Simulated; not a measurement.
System: AlNi, space group P4/mmm (No. 123).

Structure:
```
CELL_PARAMETERS angstrom
2.85993 0.00000 0.00000
0.00000 2.85993 0.00000
0.00000 0.00000 2.87002
ATOMIC_POSITIONS crystal
Al 0.00000 0.00000 0.00000
Ni 0.50000 0.50000 0.50000
```

One of the inputs:
```
crystal:
  lattice:
    - [2.8599321482, 0.0, 0.0]
    - [0.0, 2.8599321482, 0.0]
    - [0.0, 0.0, 2.8700173037]
  atoms:
    - { symbol: Al, position: [0.0, 0.0, 0.0] }
    - { symbol: Ni, position: [0.5, 0.5, 0.5] }
basis:
  ecutwfc: 500
kpoints:
  mp_grid: { grid: [18, 18, 18] }
hamiltonian:
  xc: r2scan
scf:
  occupations: { method: gaussian, width: 0.1 }
output:
  forces: true
  stress: true
  eigenvalues: true
```

Launched with:
```bash
dft run input.yaml --threads 1 --pin off --max-ram 2560MiB --backend cpu --events-out ev --progress --plain --runs-dir out
```

Method: energy, stress and cell of a relaxed crystal along a series of strains, atoms and what the cell freedom names relaxed within the symmetry; stress is positive in compression; plane waves with PAW datasets, Γ-centred k mesh; energies extrapolated to zero smearing. Level: r2SCAN, no spin polarisation.

- wave cutoff: 500 eV
- k mesh: 18×18×18
- occupations: Gaussian
- smearing width: 0.1 eV
- strain kind: stretch along c with a and b held
- cell freedom: cell held, only c stretched

Predict the energy change and stress zz against strain. The strain takes the values −3, −2, −1, 0, 1, 2, 3 %.

The energy rises on both sides of the starting structure, which is therefore the lowest of these points. The energy change is 7.68 meV/atom at strain −3 % and 7.13 meV/atom at 3 %; the lowest computed point is at strain 0 % (0.00 meV/atom). The stress zz falls from 7.69 GPa at strain −3 % to −6.26 GPa at 3 %, and changes sign near 0 %. The solid is metallic at every point.

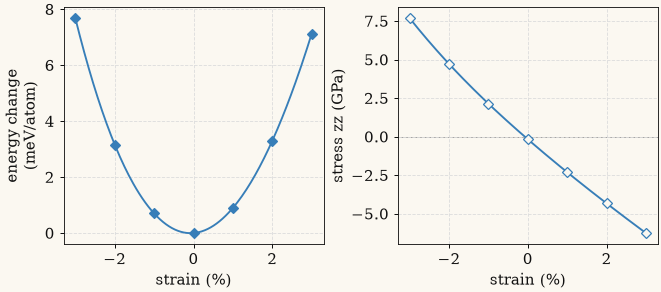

Note: given cell holds a small stress on this mesh; no spin polarisation, a magnetic state may lie lower.

Timing: 7 timed runs behind this (r2SCAN single point; inputs of 2 atoms) took 11 to 15 s of wall time each (median 14 s), on one thread of Intel Xeon 6975P-C (Granite Rapids). The hosts were shared, so the times are rough. The program was a development build.
